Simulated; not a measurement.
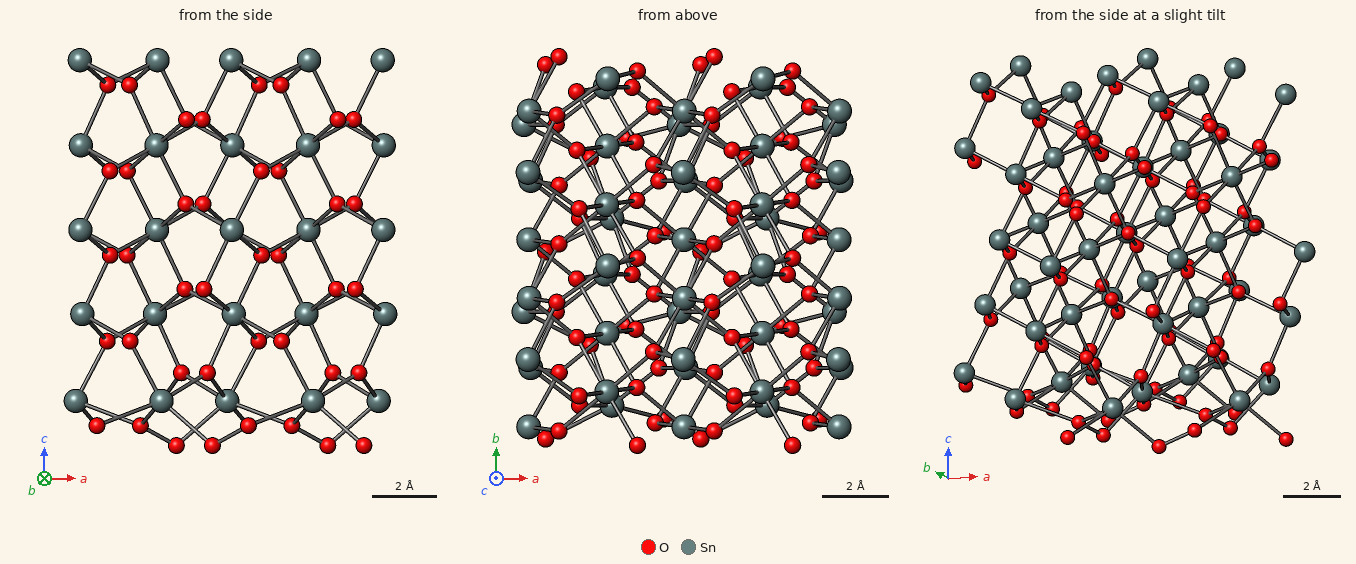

A ball-and-stick picture of a periodic slab, seen from the side, from above and from the side at a slight tilt. The surface normal points up in side views; the vacuum is left out. 2×2 cells are drawn in the plane, with atoms at the edges repeated.

The cell holds 10 Sn, 20 O. The slab was cut from bulk SnO2 (P4_2/mnm).

### Are the two faces alike, and what ends them?

The top face ends in Sn, the bottom face in O. The faces differ, so the slab can carry a dipole.

### What is its extent along the surface normal?

About 12 Å from the lowest to the highest atom.

### What facet is shown?

(1 0 1).

Results below were computed with DFT PBEsol, scalar-relativistic, plane waves, PAW; the settings were a cutoff energy of 420 eV, a 6×5×1 sampling of the Brillouin zone, Gaussian smearing of 0.05 eV, no spin polarisation.

### State the positions of the band edges relative to the top vacuum level.

The valence edge lies 4.93 eV below it (ionisation potential) and the conduction edge 4.34 eV (electron affinity). These are Kohn-Sham band edges, only estimates of the true removal and addition energies, and on cut faces they can belong to dangling-bond states in place of the bulk bands.

The initial geometry was a structure based on an entry of the Crystallography Open Database, from which, or from its relaxed cell, a slab was cut. The atoms were relaxed in a fixed cell with DFT PBEsol, scalar-relativistic, plane waves, PAW.

The PBEsol relaxation behind this (30 atoms in its input) took 21 min of wall time on 4 threads of Arm Neoverse V1, with a peak memory of 2.9 GiB. Launch command: `dft run input.yaml --threads 4 --pin off --max-ram 10240MiB --backend cpu --events-out ev --progress --plain --runs-dir out`. The host was shared, so the time is rough. The program was a development build.
